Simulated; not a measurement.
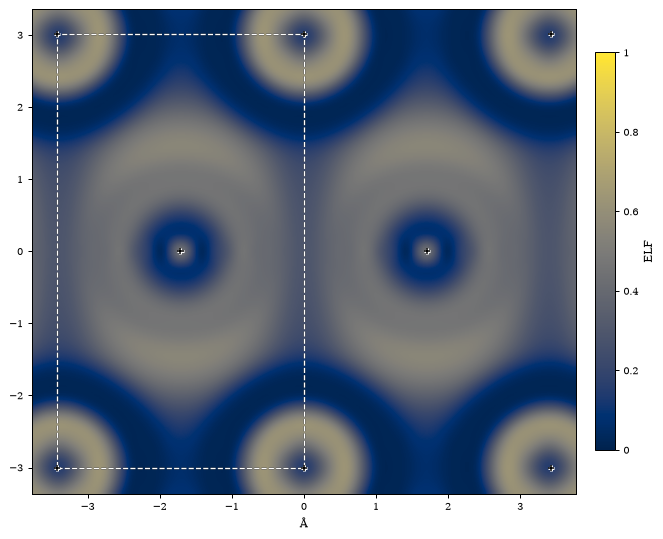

The electron localisation function on a plane through atoms (crosses mark nuclei in the plane).

Computed with DFT PBE, spin-orbit coupling, plane waves, PAW.

Candidates:
A. ZrGeTe, a = 3.80 Å, b = 3.80 Å, c = 9.48 Å, α = 90.00°, β = 90.00°, γ = 90.00°. Space group P4/nmm.
B. NaBi, a = 3.42 Å, b = 3.42 Å, c = 4.95 Å, α = 90.00°, β = 90.00°, γ = 90.00°. Space group P4/mmm; a structure from a database of computed crystals, not necessarily the ambient phase.

**Which candidate gave the map?**

Candidate B: NaBi on the (101̄) plane of the conventional cell, which holds Na and Bi. Bi–Bi (3.42 Å): the ELF is about 0.30 at the midpoint (no shared electron pair shows on this line). Na–Bi (3.46 Å): the ELF peaks at about 0.50 in the valence shell of Bi, 1.4 Å from its nucleus, and is about 0.45 at the midpoint.

Cost: of two timed runs behind this (PBE single point with spin-orbit coupling), the shorter needed 58 s of wall time and the longer 84 s, on 1 to 4 threads of Intel Xeon Platinum 8488C (Sapphire Rapids). Shared hosts; development build.
